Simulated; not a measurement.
Consider HfOs.

Space group Pm-3m.

Input file:

```
crystal:
  lattice:
    - [3.239, 0.0, 0.0]
    - [0.0, 3.239, 0.0]
    - [0.0, 0.0, 3.239]
  atoms:
    - { symbol: Hf, position: [0.0, 0.0, 0.0] }
    - { symbol: Os, position: [0.5, 0.5, 0.5] }
basis:
  ecutwfc: 500
  fft_grid_basis: typed
kpoints:
  mp_grid: { grid: [10, 10, 10] }
hamiltonian:
  xc: r2scan
  pseudopotentials: { kind: paw }
scf:
  occupations: { method: gaussian, width: 0.05 }
output:
  forces: true
  stress: true
  eigenvalues: true
  bader: true
  write_density: true
  volumetric_format: npy
  elf: true
```

Launched as:

```sh
dft run input.yaml --threads 1 --pin off --max-ram 2560MiB --backend cpu --events-out ev --progress --plain --runs-dir out
```

The picture shows the conventional cell (a = 3.24 Å, b = 3.24 Å, c = 3.24 Å, α = 90.00°, β = 90.00°, γ = 90.00°).

Level of theory: DFT r2SCAN, scalar-relativistic, plane waves, PAW.

What will a map of ρ − Σ ρ(atoms) show?

Answer. Hf–Os (2.81 Å): Δρ is +0.03 e/Å³ at the midpoint.
- Hf–Hf (3.24 Å): Δρ is −0.019 e/Å³ at the midpoint.
- Os–Os (3.24 Å): Δρ is +0.04 e/Å³ at the midpoint.
- Over the whole cell, outside the masked cores, the largest gain lies at the edge of the masked core of Os, and the largest loss lies there too, in other directions.
- The rearranged charge, half the integral of |Δρ|, is about 0.33 e an atom.
- Bader charges: Hf +1.71 and Os −1.71 e. Among metals such charges hang on how the charge between the atoms is shared out.

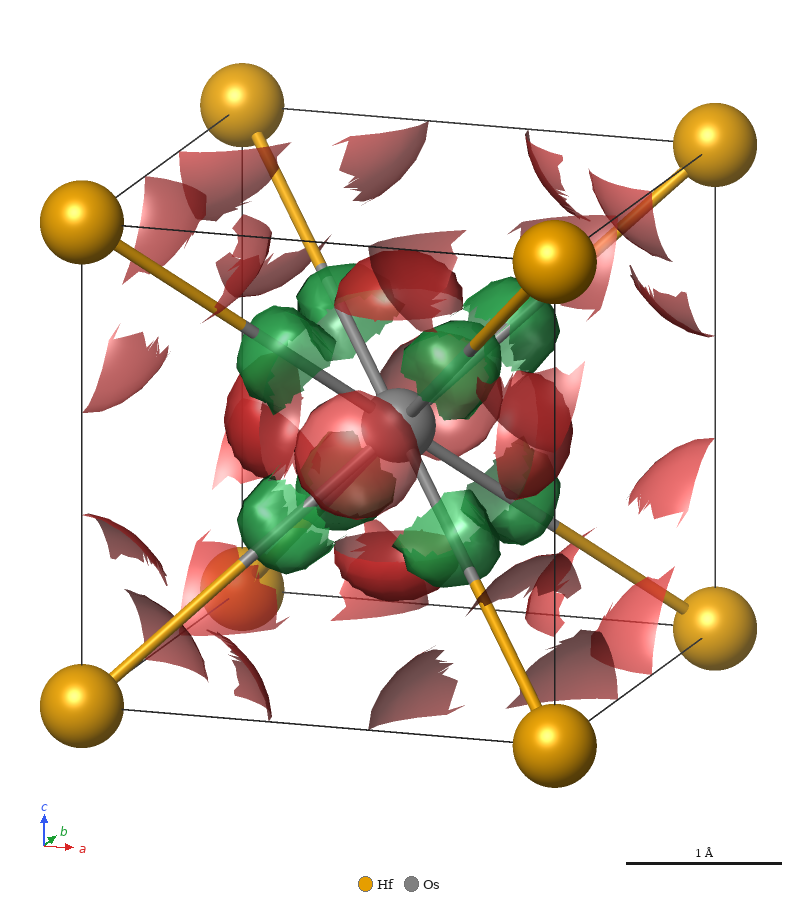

Computed deformation density: green surfaces at +0.05 and red ones at −0.05 e/Å³, in the conventional cell seen slightly off an axis (the regions close to the nuclei are left out).

Cores are masked to 1.0 Å (Hf) and 0.9 Å (Os).

In a PAW calculation such maps are meaningful between the atoms, not at the nuclei.

The run took 30 s on 1 thread of Arm Neoverse N1, on a shared host, peak memory 0.42 GiB.
